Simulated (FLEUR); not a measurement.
# Energy of GeSe along an even scaling of the cell

System: GeSe (2 atoms in the cell).
Method: Kohn-Sham DFT of a periodic cell, PBE, all-electron, no spin polarisation (FLEUR MaX-R8.1 (later development tree)).

The 7 runs differ only in the geometry, by an even scaling of the cell at fixed fractional positions. The structure derives from a Materials Project entry.

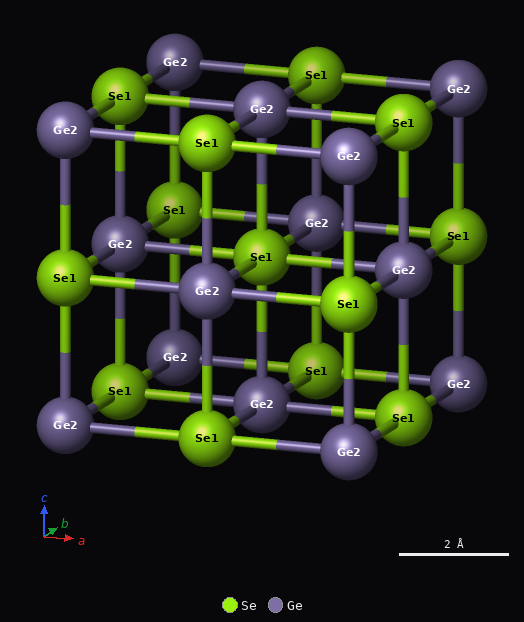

Figure 1. The structure of run 4 (ball-and-stick view of the cell 4 times as large as that of the calculation, set on its symmetry axes, seen slightly off an axis; atoms are numbered from 1 in the order of the input).

## Input of run 4
```
<?xml version="1.0" encoding="UTF-8" standalone="no"?>
<fleurInput fleurInputVersion="0.39">
   <comment>
      GeSe                                                                                                
   </comment>
   <calculationSetup>
      <cutoffs Kmax="3.8" Gmax="11.8" GmaxXC="11.8" numbands="0"/>
      <scfLoop itmax="60" minDistance="0.00001" maxIterBroyd="15" imix="Anderson" alpha="0.05" precondParam="0.0" spinf="2.0" sdNocoIR="T"/>
      <coreElectrons ctail="T" frcor="F" kcrel="0" coretail_lmax="0"/>
      <xcFunctional name="pbe" relativisticCorrections="F"/>
      <magnetism jspins="1"/>
      <soc l_soc="F" theta="0.0" phi="0.0" spav="F"/>
      <expertModes spex="0" secvar="F"/>
      <geometryOptimization l_f="T" forcealpha="1.0" forcemix="BFGS" epsdisp="0.0005" epsforce="0.0002"/>
      <ldaU l_linMix="F" mixParam="0.05" spinf="1.0"/>
   </calculationSetup>
   <cell>
      <bzIntegration valenceElectrons="38.0" mode="hist" fermiSmearingEnergy="0.00183747">
         <kPointListSelection listName="default-1"/>
         <!-- k-points included here -->
         <xi:include xmlns:xi="http://www.w3.org/2001/XInclude" href="kpts.xml"> </xi:include>
      </bzIntegration>
      <!-- symmetry operations included here -->
      <xi:include xmlns:xi="http://www.w3.org/2001/XInclude" href="sym.xml"> </xi:include>
      <bulkLattice scale="1.0">
         <bravaisMatrix>
            <row-1>    0.0000000000000000     5.3072082419598008     5.3072082419598008</row-1>
            <row-2>    5.3072082419598008     0.0000000000000000     5.3072082419598008</row-2>
            <row-3>    5.3072082419598008     5.3072082419598008     0.0000000000000000</row-3>
         </bravaisMatrix>
      </bulkLattice>
   </cell>
   <atomSpecies>
      <species name="Selenium (Se)" element="Se" atomicNumber="34">
         <mtSphere radius="2.38" gridPoints="813" logIncrement="0.015"/>
         <atomicCutoffs lmax="10" lnonsphr="8"/>
         <electronConfig flipSpins="F">
            <coreConfig>(1s1/2) (2s1/2) (2p1/2) (2p3/2) (3s1/2) (3p1/2) (3p3/2)</coreConfig>
            <valenceConfig>(3d3/2) (3d5/2) (4s1/2) (4p1/2) (4p3/2)</valenceConfig>
            <stateOccupation state="(4p1/2)" spinUp="0.666667" spinDown="0.666667"/>
            <stateOccupation state="(4p3/2)" spinUp="1.333333" spinDown="1.333333"/>
         </electronConfig>
         <energyParameters s="4" p="4" d="4" f="4"/>
         <lo type="SCLO" l="2" n="3" eDeriv="0"/>
         <lo type="SCLO" l="0" n="4" eDeriv="2"/>
         <lo type="SCLO" l="1" n="4" eDeriv="2"/>
         <lo type="SCLO" l="3" n="4" eDeriv="2"/>
      </species>
      <species name="Germanium (Ge)" element="Ge" atomicNumber="32">
         <mtSphere radius="2.38" gridPoints="813" logIncrement="0.015"/>
         <atomicCutoffs lmax="10" lnonsphr="8"/>
         <electronConfig flipSpins="F">
            <coreConfig>(1s1/2) (2s1/2) (2p1/2) (2p3/2)</coreConfig>
            <valenceConfig>(3s1/2) (3p1/2) (3p3/2) (4s1/2) (3d3/2) (3d5/2) (4p1/2) (4p3/2)</valenceConfig>
            <stateOccupation state="(4p1/2)" spinUp="0.333333" spinDown="0.333333"/>
            <stateOccupation state="(4p3/2)" spinUp="0.666667" spinDown="0.666667"/>
         </electronConfig>
         <energyParameters s="4" p="4" d="3" f="4"/>
         <lo type="SCLO" l="0" n="3" eDeriv="0"/>
         <lo type="SCLO" l="1" n="3" eDeriv="0"/>
         <lo type="SCLO" l="1" n="3" eDeriv="1"/>
         <lo type="HELO" l="2" n="4" eDeriv="0"/>
         <lo type="HELO" l="2" n="4" eDeriv="1"/>
         <lo type="SCLO" l="3" n="4" eDeriv="2"/>
      </species>
   </atomSpecies>
   <atomGroups>
      <atomGroup species="Selenium (Se)">
         <relPos label="                   1">1.000/2.000 1.000/2.000 1.000/2.000</relPos>
         <force calculate="T" relaxXYZ="TTT"/>
      </atomGroup>
      <atomGroup species="Germanium (Ge)">
         <relPos label="                   2">.0000000000 .0000000000 .0000000000</relPos>
         <force calculate="T" relaxXYZ="TTT"/>
      </atomGroup>
   </atomGroups>
   <output dos="F" band="F" slice="F">
      <checks vchk="F" cdinf="F"/>
      <bandDOS minEnergy="-.5*Htr" maxEnergy="0.5*Htr" sigma="0.015" storeEVData="T"/>
      <vacuumDOS vacdos="F" integ="F" star="F" nstars="0" locx1="0.0" locy1="0.0" locx2="0.0" locy2="0.0" nstm="0" tworkf="0.0"/>
      <unfoldingBand unfoldBand="F" supercellX="1" supercellY="1" supercellZ="1"/>
      <plotting iplot="0" polar="F">
         <plot TwoD="T" vec1="  1.0  0.0  0.0" vec2="  0.0  1.0  0.0" vec3="  0.0  0.0  1.0" zero="  0.0  0.0  0.0" file="plot"/>
      </plotting>
      <chargeDensitySlicing numkpt="0" minEigenval="0.0" maxEigenval="0.0" nnne="0" pallst="F"/>
      <specialOutput eonly="F"/>
      <moessbauerParams electricFieldGradient="T" isomerShift="T" coreHyperfine="T" valenceHyperfine="T"/>
      <magneticCircularDichroism mcd="F" energyLo="-10.0" energyUp="0.0"/>
   </output>
  <!-- We include the file relax.xml here to enable relaxations (see documentation) -->
  <xi:include xmlns:xi="http://www.w3.org/2001/XInclude" href="relax.xml"> <xi:fallback/> </xi:include>
</fleurInput>
```

Command:
```bash
inpgen -f crystal.txt -profile fastHighL; fleur_MPI
```

Run 5 has the same physical settings and fractional positions; its lattice vectors (Å) are:
```
   0.000000    2.827053    2.827053
   2.827053    0.000000    2.827053
   2.827053    2.827053    0.000000
```

## Results, with one run withheld

| run | volume per atom (Å³) | free energy per atom, from the lowest run given (meV) | gap on the mesh (eV) |
| --- | --- | --- | --- |
| 1 | 20.822 | 31.66 | 0.36 |
| 2 | 21.265 | 17.44 | 0.28 |
| 3 | 21.708 | 7.55 | 0.21 |
| 4 | 22.151 | 1.64 | 0.14 |
| 5 | 22.594 | ? | ? |
| 6 | 23.037 | 0.00 | 0.01 |
| 7 | 23.481 | 3.69 | 0.05 |

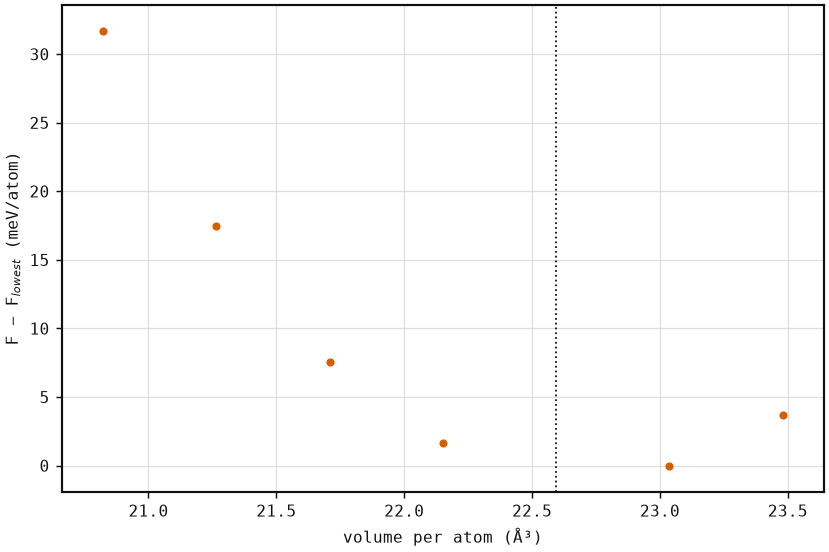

Figure 2. Free energy per atom of the runs given; the dotted line marks run 5.

Estimate the energy of run 5 from the others.

A cubic polynomial in V^(−2/3) (the Birch–Murnaghan form), fitted to the 6 runs given, misses them by at most 0.02 meV per atom. With x = V^(−2/3) − 0.12719 Å⁻², it reads F = 2.7041 + 2913.3 x + 5.9541e+05 x² + 6.5054e+05 x³ (meV per atom). At run 5 it gives −0.78 meV per atom, and the run itself gives −0.81. The fit has its minimum at 22.700 Å³ per atom, where V d²F/dV² gives 57.7 GPa: the bulk modulus at this level, since symmetry fixes the shape and the positions. The gap on the mesh lies between 0.01 eV (run 6) and 0.36 eV (run 1); run 5 has 0.07 eV. These are gaps of this functional on this mesh, which can miss the band edges; they aren't the measured gap.

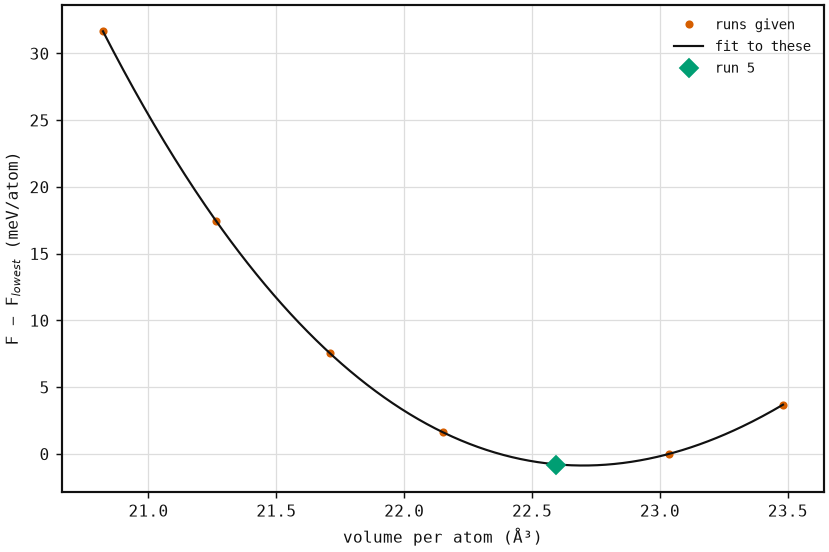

Figure 3. The fit and the withheld run.

## Output (run 5)
```
Welcome to FLEUR        (www.flapw.de)
      MaX-Release 8.1          (www.max-centre.eu)

 ========== k-point set info ==========
 Selected k-point list: default-1
 k-point list type: mesh
 8 x 8 x 8
 Number of k points: 29

 ------------Calculation Setup---------------------------
 Number of MPI-tasks      :            1
 Number of PE/node        :            1
 Number of OMP-threads    :            1
 Most efficient MPI parallelization for:
           1          29
 Additional eigenvalue parallelization possible
 Number of basis functions:          379
 Approximate size of matrices (H+S) per k-point:         0.002 GB
 --------------------------------------------------------

 Iteration:     1   Distance:       4.20359739 me/bohr^3

 Iteration:     2   Distance:       3.77498723 me/bohr^3

 Iteration:     3   Distance:       1.87442860 me/bohr^3

 Iteration:     4   Distance:       0.86324176 me/bohr^3

 Iteration:     5   Distance:       0.69835741 me/bohr^3

 Iteration:     6   Distance:       0.08948849 me/bohr^3

 Iteration:     7   Distance:       0.08185960 me/bohr^3

 Iteration:     8   Distance:       0.03481049 me/bohr^3

 Iteration:     9   Distance:       0.00466039 me/bohr^3

 Iteration:    10   Distance:       0.00693329 me/bohr^3

 Iteration:    11   Distance:       0.00041404 me/bohr^3

 Iteration:    12   Distance:       0.00037474 me/bohr^3

 Iteration:    13   Distance:       0.00011287 me/bohr^3

 Iteration:    14   Distance:       0.00000884 me/bohr^3

 ********************************************************************
 Run finished successfully
 Stop message:
   all done
 ********************************************************************
```

Wall times with 2 atoms in the input: PBE equation of state (6 runs), 20 to 26 s each; PBE single point, 39 s. They ran on one thread of Arm Neoverse V2. This isn't a like-for-like benchmark. The hosts were shared, so the times are rough.
